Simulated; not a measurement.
A series of calculations on NaGa₄

## 1. Relaxation

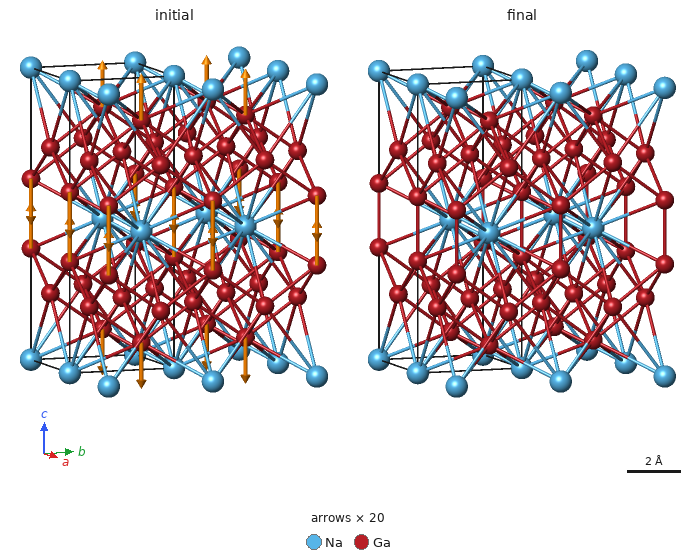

The structure of solid NaGa₄ (set up in I4/mmm) (coarse preliminary run) before (left) and after (right) a relaxation, at one scale. The orange arrows give the displacements (the part carried along by the change of the cell is left out), 20 times their true length.

The picture is a ball-and-stick view of the conventional cell (2 times the calculation's cell), repeated 2 × 2 × 1 with one cell outlined, seen slightly off an axis. Lengths and directions refer to the drawn axes.

Level of theory: DFT r2SCAN, scalar-relativistic, plane waves, PAW. Set-up: plane-wave cutoff 500 eV; k-point mesh 6 × 6 × 6; occupations gaussian; smearing width 0.1 eV; no spin polarisation; cell and atoms relaxed; force threshold 0.05 eV/Å; at most 80 steps.

Summarise the run.

The largest moves relative to the cell, 0.089 Å, are those of Ga atoms. Na stays in place. Cell: a = b 4.223 → 4.220 Å (−0.1 %), c 11.190 → 11.057 Å (−1.2 %). Volume −1.4 %. Some distances before and after: Ga–Ga 2.663 → 2.453 Å, Ga–Na 3.270 → 3.226 Å, Ga–Ga 2.570 → 2.611 Å, Ga–Na 3.505 → 3.477 Å. The space group stays I4/mmm (No. 139). The energy falls by 0.126 eV per cell of the calculation in 2 accepted moves (3 points after the start). The largest force component goes from 1.2 to 0.03 eV/Å. The pressure goes from 0.22 to −0.06 GPa. At 1 point the geometry stayed and the basis and grid were re-selected for the new cell (energy shift of 0.5 meV per cell of the calculation at most each time).

## 2. Relaxation

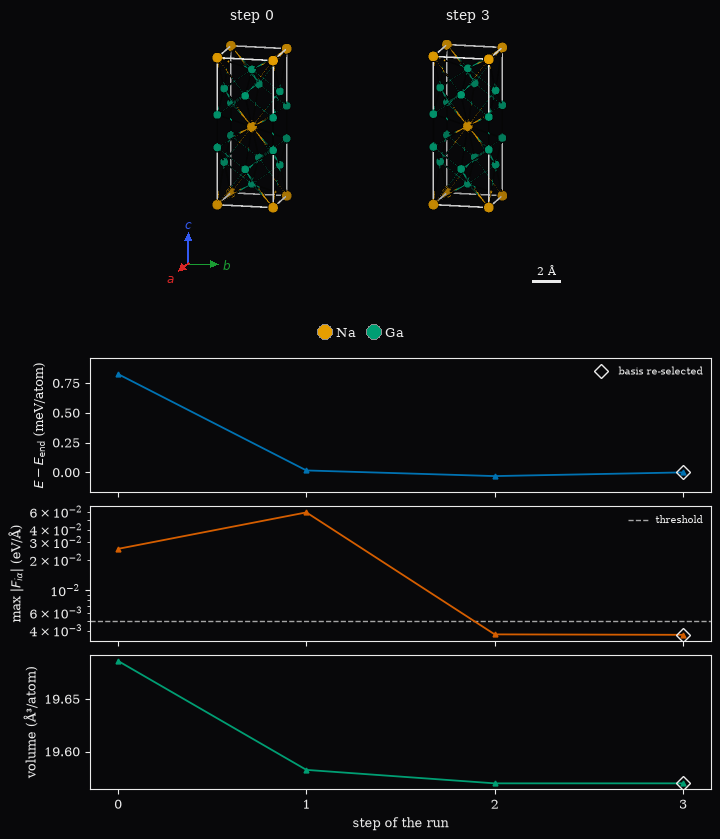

First and last geometry of a relaxation of solid NaGa4 (set up in I4/mmm), with the history of the run. Style: ball-and-stick. Shown: the conventional cell (2 times the calculation's cell), slightly off an axis. Lengths and directions refer to the drawn axes.

Computed with DFT r2SCAN, scalar-relativistic, plane waves, PAW.

Input
```yaml
crystal:
  lattice:
    - [-2.1097964801, 2.1097964801, 5.5282739272]
    - [2.1097964801, -2.1097964801, 5.5282739272]
    - [2.1097964801, 2.1097964801, -5.5282739272]
  atoms:
    - { symbol: Na, position: [0.0, 0.0, 0.0] }
    - { symbol: Ga, position: [0.3890689782, 0.3890689782, 0.0] }
    - { symbol: Ga, position: [0.6109310218, 0.6109310218, 0.0] }
    - { symbol: Ga, position: [0.75, 0.25, 0.5] }
    - { symbol: Ga, position: [0.25, 0.75, 0.5] }
basis:
  ecutwfc: 500
kpoints:
  mp_grid: { grid: [12, 12, 12] }
hamiltonian:
  xc: r2scan
scf:
  occupations: { method: gaussian, width: 0.1 }
output:
  forces: true
  stress: true
  eigenvalues: true
relax:
  adjacent_minimum: "off"
  f_tol: 0.005
  max_steps: 80
  cell: { stress_tol: 0.05 }
```

Run as
```bash
dft run input.yaml --threads 1 --pin off --max-ram 2560MiB --backend cpu --events-out ev --progress --plain --runs-dir out
```

### Read the history and describe the run.

It converged. No atom moves by more than 0.005 Å relative to the cell. The volume changes by −0.6 %, with a = b 4.220 → 4.191 Å (−0.7 %), c 11.057 → 11.144 Å (+0.8 %). Near-neighbour distances that change, for instance: Na1–Ga2 3.226 → 3.210 Å, Ga2–Ga3 2.453 → 2.468 Å, Na1–Ga4 3.477 → 3.486 Å. The space group stays I4/mmm (No. 139). The energy falls by 0.8 meV per atom in 2 accepted moves (3 points after the start). Largest force component: 0.026 eV/Å at the start, 0.0036 eV/Å at the end. Pressure: −0.13 GPa at the start and 0.02 GPa at the end. At 1 point the geometry stayed and the basis and grid were re-selected for the new cell (energy shift of less than 0.05 meV per atom at most each time). The run took 4.6 min on 1 thread of Arm Neoverse V2, with other jobs on the host, peak memory 0.96 GiB.

## 3. A change

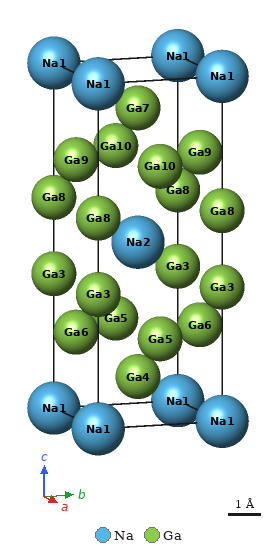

Reference structure: crystalline NaGa4 (set up in I4/mmm). The picture is a spheres-only view of the cell of the calculation, seen slightly off an axis.

Method: DFT r2SCAN, scalar-relativistic, plane waves, PAW. Settings: plane-wave cutoff 500 eV; k-point mesh 8 × 8 × 4; occupations gaussian; smearing width 0.1 eV; no spin polarisation.

Now this is done to it. Strain along c alone, +2.0 %, is applied. The other axes are held and the atoms relaxed.

The input:
```yaml
crystal:
  lattice:
    - [4.1905688841, 0.0, 0.0]
    - [0.0, 4.1905688841, 0.0]
    - [0.0, 0.0, 11.3668307429]
  atoms:
    - { symbol: Na, position: [0.0, 0.0, 0.0] }
    - { symbol: Na, position: [0.5, 0.5, 0.5] }
    - { symbol: Ga, position: [0.0, 0.0, 0.3892807163] }
    - { symbol: Ga, position: [0.5, 0.5, 0.1107192837] }
    - { symbol: Ga, position: [0.0, 0.5, 0.25] }
    - { symbol: Ga, position: [0.5, 0.0, 0.25] }
    - { symbol: Ga, position: [0.5, 0.5, 0.8892807163] }
    - { symbol: Ga, position: [0.0, 0.0, 0.6107192837] }
    - { symbol: Ga, position: [0.5, 0.0, 0.75] }
    - { symbol: Ga, position: [0.0, 0.5, 0.75] }
basis:
  ecutwfc: 500
kpoints:
  mp_grid: { grid: [8, 8, 4] }
hamiltonian:
  xc: r2scan
scf:
  occupations: { method: gaussian, width: 0.1 }
output:
  forces: true
  stress: true
  eigenvalues: true
relax:
  adjacent_minimum: "off"
  f_tol: 0.008
  max_steps: 40
```

Command:
```bash
dft run input.yaml --threads 1 --pin off --max-ram 2560MiB --backend cpu --events-out ev --progress --plain --runs-dir out
```

Q: What does the calculation give for the changed structure?

A: Cell: a = b unchanged at 4.191 Å, c 11.144 → 11.367 Å (+2.0 %). Volume +2.0 %. No atom moves by more than 0.005 Å relative to the cell. Among the bonded contacts that change: Ga–Ga 2.468 → 2.517 Å, Ga–Na 3.486 → 3.531 Å, Ga–Ga 2.608 → 2.626 Å, Ga–Na 3.210 → 3.219 Å. The space group stays I4/mmm (No. 139). Energy change: +3.3 meV per atom. The pressure goes from 0.0 to −1.2 GPa. The principal stresses (compression positive) are −2.6 GPa along c and −0.5 GPa across it.

The changed structure in the same view:

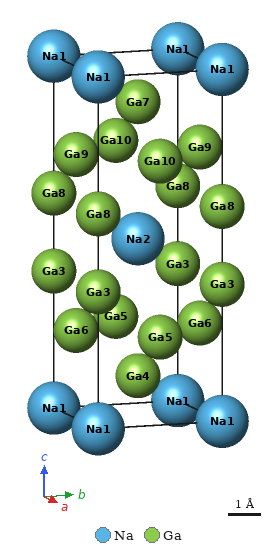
